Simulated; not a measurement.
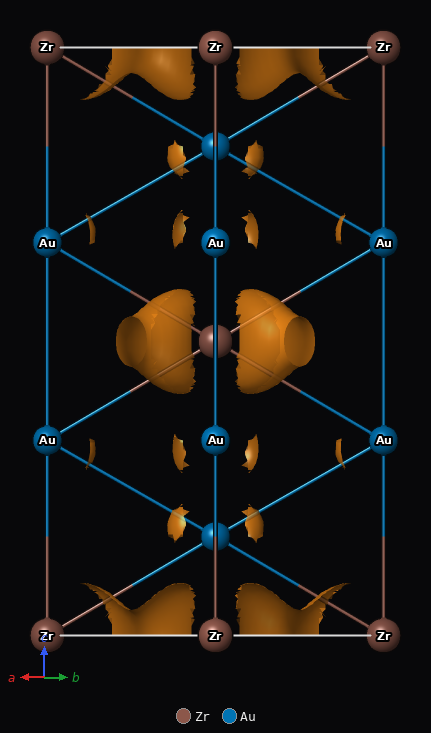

Figure. ZrAu2. Where the hole sits when 0.5 electron is taken from the 3-atom cell of the calculation (uniform compensating background, atoms fixed); the change of density for each carrier, counted positive where the carrier is: orange surfaces at +0.03, none at −0.03 1/Å³, in the conventional cell seen along [110] (the regions close to the nuclei are left out). Cores are masked to 1.0 Å (Zr) and 0.9 Å (Au).

Space group I4/mmm; the calculation finds a residual pressure of about −8 GPa at this fixed cell. The cell comes from a database of computed structures, not from a measurement.

Level of theory: DFT LDA, scalar-relativistic, plane waves, PAW.

Core electrons are frozen (PAW), so the fields are smoothed inside the atomic spheres.

```yaml
crystal:
  lattice:
    - [3.57044, 0.00000, 0.00000]
    - [0.00000, 3.57044, 0.00000]
    - [0.00000, 0.00000, 8.83094]
  atoms:
    - { symbol: Zr, position: [0.00000, 0.00000, 0.00000] }
    - { symbol: Zr, position: [0.50000, 0.50000, 0.50000] }
    - { symbol: Au, position: [0.00000, 0.00000, 0.66832] }
    - { symbol: Au, position: [0.50000, 0.50000, 0.16832] }
    - { symbol: Au, position: [0.00000, 0.00000, 0.33168] }
    - { symbol: Au, position: [0.50000, 0.50000, 0.83168] }
```

On which atoms does the carrier sit?

Summed over atomic cells sized by the Bader volumes, the hole divides as Au about 65 % and Zr about 35 %; the most favoured element is Zr, which fills 25 % of the volume.
Over the whole cell, outside the cores, it is densest at the edge of the masked core of Zr.
The counter-flow of charge adds up to under 0.1 e for each carrier.
These are shares of the net change, screening included; the states that take the carrier can be more concentrated.
This is very heavy doping, far beyond the dilute limit.

Run times: 46 s (hole) and 49 s (base cell), on 1 thread of Arm Neoverse V1, with other jobs on the host.
